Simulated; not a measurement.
**Field-gradient calculation of TiO$_{2}$ (part 1 of 2)**

System: TiO$_{2}$ (C2/m, 12 atoms in the cell).
Method: DFT, PBE, plane-wave PAW, default files, scalar-relativistic, no spin polarisation.

The structure derives from a Materials Project entry. Figures and captions count atoms from 1; the log counts them from 0 in places.

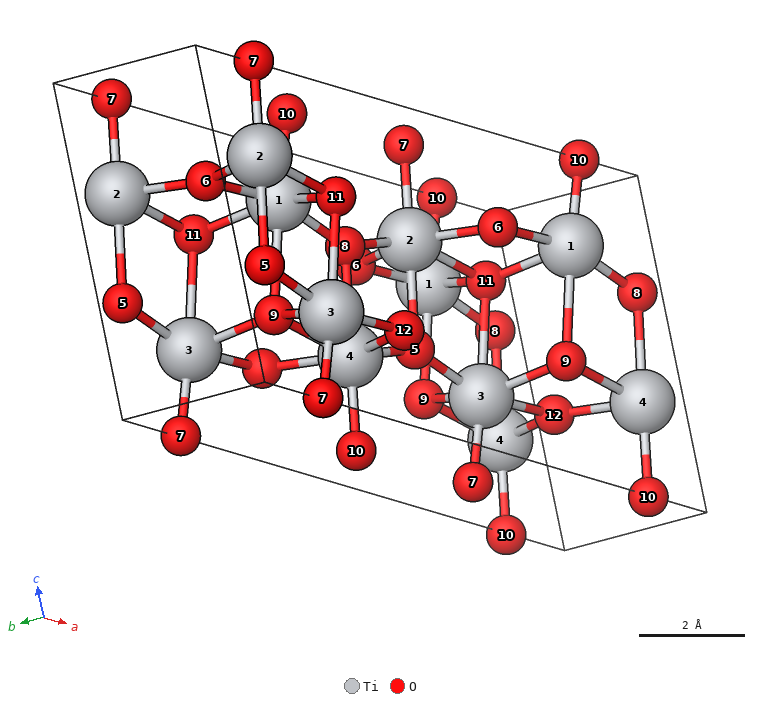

Fig. 1: The input geometry (ball-and-stick view of the cell 2 times as large as that of the calculation, set on its symmetry axes, seen at an oblique angle; atoms are numbered from 1 in the order of the input).

Summary:

```csv
quantity,value
outcome,converged
space group (tolerance 0.01 Å),C2/m (12)
electrons treated,96
free energy,−14555.0687 eV
Fermi energy,7.537 eV
gap on the k-point mesh,2.75 eV
pressure,−1.16 GPa
field gradient V_zz (10²¹ V/m²),"Ti −0.46, Ti −1.78, Ti −0.46, Ti −1.78, O 1.69, O 2.77, O 1.14, O 1.69 (the first 8 of 12 sites)"
largest force (length of the vector),0.186 eV/Å
hardware,"1 thread of Arm Neoverse N1, 54 GiB of memory available, shared host"
wall time,2.1 min
peak memory,0.75 GiB
```

Input file:
```yaml
crystal:
  lattice:
    - [6.1535771931, -1.8834685, 0.0]
    - [6.1535771931, 1.8834685, 0.0]
    - [-1.9283261078, 0.0, 6.3289668713]
  atoms:
    - { symbol: Ti, position: [0.804714, 0.804714, 0.716238] }
    - { symbol: Ti, position: [0.099929, 0.099929, 0.710398] }
    - { symbol: Ti, position: [0.195286, 0.195286, 0.283762] }
    - { symbol: Ti, position: [0.900071, 0.900071, 0.289602] }
    - { symbol: O, position: [0.0583525, 0.0583525, 0.369979] }
    - { symbol: O, position: [0.638069, 0.638069, 0.706603] }
    - { symbol: O, position: [0.1328115, 0.1328115, 0.004709] }
    - { symbol: O, position: [0.9416475, 0.9416475, 0.630021] }
    - { symbol: O, position: [0.7365115, 0.7365115, 0.3475] }
    - { symbol: O, position: [0.8671885, 0.8671885, 0.995291] }
    - { symbol: O, position: [0.2634885, 0.2634885, 0.6525] }
    - { symbol: O, position: [0.361931, 0.361931, 0.293397] }
kpoints:
  mp_grid: { grid: [8, 8, 4] }
scf:
  occupations: { method: fermi_dirac, width: 0.01 }
hamiltonian:
  xc: pbe
  pseudopotentials: { kind: paw }
output:
  forces: true
  stress: true
  populations: true
  efg:
    quadrupole_moments_barn: { Ti: 0.247, O: -0.02558 }
    contact_densities: true
  write_density: true
  write_potential: true
  elf: true
  volumetric_format: npy
```

Launched with:
```bash
dft run input.yaml --threads 1 --pin off --max-ram 3072MiB --backend cpu --events-out ev --progress --plain --runs-dir out
```

The program's output:
```
Engine: dft, aarch64-unknown-linux-gnu
Pseudopotentials: kind: paw
Pseudopotential: Ti, paw, valence charge 12, recommended cutoff 420 eV (normal), Ti.paw
Pseudopotential: O, paw, valence charge 6, recommended cutoff 420 eV (normal), O.paw
Functional definition: PBE
  parameter kappa = 0.804
  parameter beta = 0.06672455060314922
  exchange = pbe_x(kappa = kappa, mu = beta*pi^2/3)
  correlation = pbe_c(beta = beta)
Crystal: 12 atoms, lattice volume = 146.706 Å³
Basis set: ecut = 420 eV, 2869 PW (Γ), exchange–correlation on 90×90×90 points (8 copies of the dense FFT grid, shifted against one another)
Bands: 60, of which v1, the nominal top of the filled ones, is band 48 counted from 1 (47 counted from 0)
Symmetry: 4 space group operations
Space group: C2/m (ITA 12), of the structure as read, at distance tolerance 5.3e-5 Å
k-points: 78 of 256
Non-local potential: Ti, projectors of the file, l = 0: 3, l = 1: 2, l = 2: 3, l = 3: 1
Non-local potential: O, projectors of the file, l = 0: 2, l = 1: 2, l = 2: 1
PAW form: soft (Blöchl's): semilocal exchange-correlation on the pseudo side does not see the compensation charge
PAW one-centre angular grid: Ti, 590 points (default); XC on 64 Gauss nodes
PAW one-centre angular grid: O, 110 points (default); XC on 64 Gauss nodes
Initial density: superposition of atomic densities (neutral atoms: chi_scale 0, normalization atom), corrected by the library's trained network
Initial wavefunctions: pseudopotential atomic-orbital guess
Functional: x = pbe(κ = 0.804, μ = 0.2195149727645171), c = pbe(β = 0.06672455060314922)
SCF iter   1: F=—  HF=-14555.070099 eV  |F-HF|=—  |Δ(HF+E_count)|=         —  Δρ=4.76e-3  dr2=2.94e-2  ethr=1.77e-3  ⟨swp⟩=5.0  Hψ=17301  notcnv=0  defer=8
preconditioner: auto → Resta (q_TF=auto, 2.542 Å⁻¹)  ε∞=7.5  [insulator: Δε(μ)=2.692 eV  Ē_g=9.591 eV  σ=0.010 eV  W_gap=1.00  n_scr=44 (ndim 8)  ℏωp=24.5 eV  f_vac=0.131  D(μ)=0.00/eV (n_scr^D=0)  ε∞_Penn≈7.5]
SCF iter   2: F=—  HF=-14555.068726 eV  |F-HF|=—  |Δ(HF+E_count)|=   1.37e-3  Δρ=2.81e-3  dr2=7.98e-3  ethr=3.06e-5  ⟨swp⟩=2.2  Hψ=7560  notcnv=0  defer=416
SCF iter   3: F=—  HF=-14555.068108 eV  |F-HF|=—  |Δ(HF+E_count)|=   6.18e-4  Δρ=1.33e-3  dr2=2.17e-3  ethr=8.31e-6  ⟨swp⟩=2.2  Hψ=6821  notcnv=0  defer=416
SCF iter   4: F=—  HF=-14555.068299 eV  |F-HF|=—  |Δ(HF+E_count)|=   1.91e-4  Δρ=5.05e-4  dr2=4.84e-4  ethr=2.26e-6  ⟨swp⟩=2.0  Hψ=6367  notcnv=0  defer=416
SCF iter   5: F=—  HF=-14555.068318 eV  |F-HF|=—  |Δ(HF+E_count)|=   1.95e-5  Δρ=1.76e-4  dr2=9.64e-5  ethr=5.04e-7  ⟨swp⟩=2.0  Hψ=6601  notcnv=0  defer=416
SCF iter   6: F=—  HF=-14555.068690 eV  |F-HF|=—  |Δ(HF+E_count)|=   3.71e-4  Δρ=6.42e-5  dr2=1.39e-5  ethr=1.00e-7  ⟨swp⟩=2.0  Hψ=6136  notcnv=0  defer=416
SCF iter   7: F=—  HF=-14555.068699 eV  |F-HF|=—  |Δ(HF+E_count)|=   8.83e-6  Δρ=4.81e-5  dr2=3.57e-6  ethr=1.45e-8  ⟨swp⟩=2.0  Hψ=6135  notcnv=0  defer=416
SCF iter   8: F=—  HF=-14555.068701 eV  |F-HF|=—  |Δ(HF+E_count)|=   1.99e-6  Δρ=2.37e-5  dr2=1.03e-6  ethr=3.72e-9  ⟨swp⟩=2.0  Hψ=6518  notcnv=0  defer=416
SCF iter   9: F=—  HF=-14555.068701 eV  |F-HF|=—  |Δ(HF+E_count)|=   3.73e-7  Δρ=7.59e-6  dr2=1.31e-7  ethr=1.07e-9  ⟨swp⟩=2.0  Hψ=6136  notcnv=0  defer=416
SCF iter  10: F=-14555.068701 eV  HF=-14555.068701 eV  |F-HF|=9.23e-9  |Δ(HF+E_count)|=   1.13e-7  Δρ=4.92e-6  dr2=4.06e-8  ethr=1.04e-10  ⟨swp⟩=14.1  Hψ=30416  notcnv=0
SCF 1 converged in 10 iterations: F = -14555.068701 eV  dr2 = 4.06e-8
  greatest PAW one-centre occupation: 0.999 electrons in one spin orbital (limit 2), on the Ti atom at site 3 (counted from 0), in its partial waves of l = 0
```

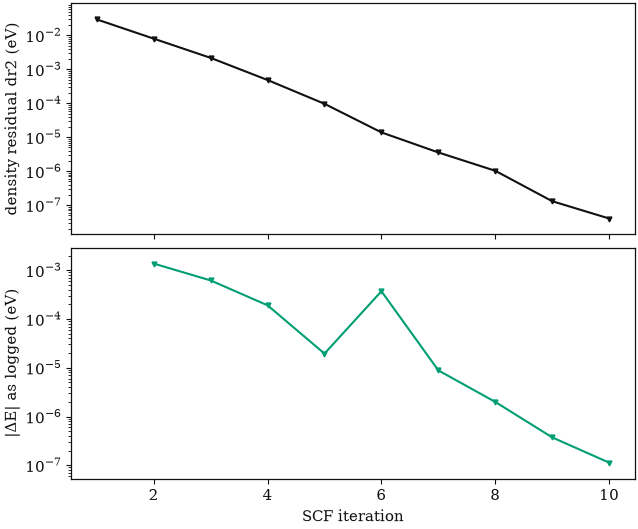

Fig. 2: Convergence of the self-consistent field: density residual dr2 and size of the energy change against the SCF iteration. The residual falls at every step.

```
SCF converged after 10 iterations
Free energy (F): -14555.068701 eV
Harris-Foulkes:  -14555.068701 eV  (|F-HF|=9.23e-9)
Internal energy: -14555.068701 eV  (E = F + TS)
E sigma→0 (E₀):  -14555.068701 eV
Fermi energy:    7.536592 eV
--- Per-component energies (eV) ---
  E_band       = -998.356814
  E_kinetic    = 2487.686368
  E_local      = -7975.126442  (includes V_loc(G=0)·N_el)
  E_nonlocal   = 394.177917
  E_hartree    = 3145.878475
  E_xc         = -983.080831
  E_vxc        = -1244.648919  (∫ρ·V_xc dr)
  E_paw        = -5444.221498  (= ΣΔE_a)
  E_vpaw       = -952.222558  (= ΣTr[D̂ρ^β])
  E_aug_tail   = 0.020138  (compensation charges beyond the density's cutoff)
  E_ewald      = -6180.402828
  E_smearing   = -0.000000  (= −TS)
  E_closure    = -0.000000  (closes the sum)
  Σ components = -14555.068701   (vs F -14555.068701, Δ=0.00e0)
--- Forces (eV/Å), atoms counted from 1 ---
  atom   1  Ti     0.05383598     0.00000000     0.17804250
  atom   2  Ti    -0.02847535     0.00000000     0.07069567
  atom   3  Ti    -0.05383598    -0.00000000    -0.17804250
  atom   4  Ti     0.02847535     0.00000000    -0.07069567
  atom   5  O     -0.03046411    -0.00000000    -0.03173265
  atom   6  O      0.03208108     0.00000000     0.00964895
  atom   7  O      0.05554277     0.00000000     0.05472558
  atom   8  O      0.03046411     0.00000000     0.03173265
  atom   9  O      0.00236501    -0.00000000    -0.04330194
  atom  10  O     -0.05554277    -0.00000000    -0.05472558
  atom  11  O     -0.00236501     0.00000000     0.04330194
  atom  12  O     -0.03208108    -0.00000000    -0.00964895
  max |Σ_I F_I| component: 1.73e-18 eV/Å
--- Stress (GPa, compression-positive) ---
       -1.128354       0.000000      -0.057696
        0.000000      -1.085056      -0.000000
       -0.057696      -0.000000      -1.262011
  P = ⅓ Tr σ = -1.1585 GPa (-11.585 kbar)
--- PAW observables at the nuclei: V_zz in 10²¹ V/m², potentials from the cell's mean, atoms counted from 1 ---
  atom   1  Ti V_zz =    -0.460840   η = 0.6753   by run symmetry: allowed   C_q = -2.7523 MHz
            electrostatic potential = -2524.811261 V   contact ρ = 56792.377819 e/Å³
  atom   2  Ti V_zz =    -1.778788   η = 0.8469   by run symmetry: allowed   C_q = -10.6237 MHz
            electrostatic potential = -2524.683868 V   contact ρ = 56792.098825 e/Å³
  atom   3  Ti V_zz =    -0.460840   η = 0.6753   by run symmetry: allowed   C_q = -2.7523 MHz
            electrostatic potential = -2524.811261 V   contact ρ = 56792.377819 e/Å³
  atom   4  Ti V_zz =    -1.778788   η = 0.8469   by run symmetry: allowed   C_q = -10.6237 MHz
            electrostatic potential = -2524.683868 V   contact ρ = 56792.098825 e/Å³
  atom   5  O  V_zz =    +1.686387   η = 0.0592   by run symmetry: allowed   C_q = -1.0431 MHz
            electrostatic potential = -622.262267 V   contact ρ = 2157.509330 e/Å³
  atom   6  O  V_zz =    +2.773281   η = 0.8636   by run symmetry: allowed   C_q = -1.7153 MHz
            electrostatic potential = -622.415680 V   contact ρ = 2157.369817 e/Å³
  atom   7  O  V_zz =    +1.141574   η = 0.7252   by run symmetry: allowed   C_q = -0.7061 MHz
            electrostatic potential = -622.426250 V   contact ρ = 2158.577231 e/Å³
  atom   8  O  V_zz =    +1.686387   η = 0.0592   by run symmetry: allowed   C_q = -1.0431 MHz
            electrostatic potential = -622.262267 V   contact ρ = 2157.509330 e/Å³
  atom   9  O  V_zz =    -1.875427   η = 0.9940   by run symmetry: allowed   C_q = +1.1600 MHz
            electrostatic potential = -622.176662 V   contact ρ = 2157.019189 e/Å³
  atom  10  O  V_zz =    +1.141574   η = 0.7252   by run symmetry: allowed   C_q = -0.7061 MHz
            electrostatic potential = -622.426250 V   contact ρ = 2158.577231 e/Å³
  atom  11  O  V_zz =    -1.875427   η = 0.9940   by run symmetry: allowed   C_q = +1.1600 MHz
            electrostatic potential = -622.176662 V   contact ρ = 2157.019189 e/Å³
  atom  12  O  V_zz =    +2.773281   η = 0.8636   by run symmetry: allowed   C_q = -1.7153 MHz
            electrostatic potential = -622.415680 V   contact ρ = 2157.369817 e/Å³
--- Band table (eV; the first three rows and the last of 78) ---
  k-point 0: bands = ["-49.9726", "-49.9610", "-49.8748", "-49.8684", "-26.3845", "-26.3360", "-26.3095", "-26.2314", "-26.1806", "-26.1798", "-26.1769", "-26.1458", "-26.0955", "-26.0947", "-26.0834", "-26.0785", "-11.2291", "-10.5323", "-10.1463", "-9.9842", "-9.9474", "-9.8530", "-9.6129", "-9.5255", "2.0389", "2.1001", "2.3165", "2.4023", "2.7306", "2.9264", "2.9807", "3.1211", "3.3207", "3.6962", "4.1826", "4.2511", "4.3804", "4.8212", "4.8460", "4.8746", "4.9312", "4.9695", "5.2727", "5.2765", "5.4060", "5.4170", "5.8040", "5.9819", "8.9017", "9.2421", "9.4752", "9.4831", "9.5210", "9.9866", "10.4853", "10.6348", "10.7732", "10.8531", "10.9970", "11.2108"]
```
